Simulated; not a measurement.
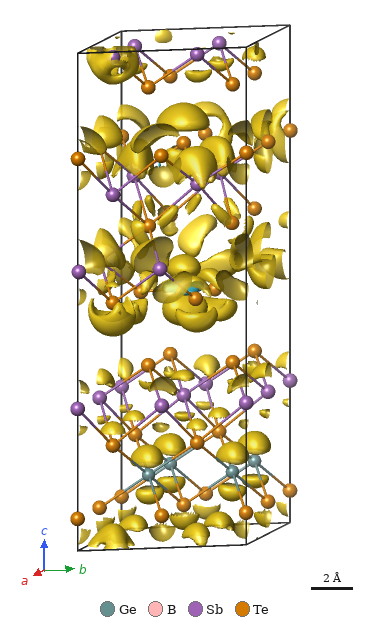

Figure 1: B on an antimony site in GeSb4Te7 (48-site supercell, charge −1 at the neutral defect's positions). Change of density from the neutral defect, for each electron added, positive where density is gained: yellow surfaces at +0.0015 and cyan ones at −0.0015 1/Å³, in the supercell (defect at the centre) seen slightly off an axis (the regions close to the nuclei are left out). Cores are masked to 0.8 Å (Ge), 0.7 Å (B), 0.9 Å (Sb) and 0.9 Å (Te).

Host space group P-3m1; k mesh 3×3×1, Gaussian smearing of 0.05 eV; spin-polarised; the charge is compensated by a uniform background, with no correction for the cell's size. The B atom has relaxed 1.3 Å away from where it was put; distances are from its end position. The host cell comes from a database of computed structures, not from a measurement. Periodic copies of the defect are only 8.6 Å apart, so its states may overlap. The defect started at one place with small seeded moments; other sites and spin states weren't tried.

All numbers below come from an electronic-structure code, DFT PBE, scalar-relativistic, plane waves, PAW.

In a PAW calculation such maps are meaningful between the atoms, not at the nuclei.

### Where does the charge come from or go?

The map is the change of the whole density, so it holds the host's screening as well as the carrier: under 10 % of it stands above the even share that like atoms far from the site hold, and about 10 % lies on the four atoms within 2.2 Å of the site, out of 48. Shares are sums over atomic cells sized by the Bader volumes. Neither charge state keeps a moment in this calculation; in the one with an odd electron count both spins share partly filled bands, which isn't shown to be the ground state. The charged cell has no gap at its Fermi level and the moment changes by less than the charge: the charge is exchanged largely with partly filled bands or levels, so in this small cell it isn't a clean charge state of the defect, whatever the isolated defect does.

Timing: 4 timed runs behind this (inputs of 48 atoms) needed 59 s to 65 min of wall time each, on 8 threads of Arm Neoverse N1. Launch command: `dft run input.yaml --threads 8 --pin off --max-ram 16384MiB --backend cpu --events-out ev --progress --plain --runs-dir out`. The machines were shared, so the times are rough. The program was a development build.
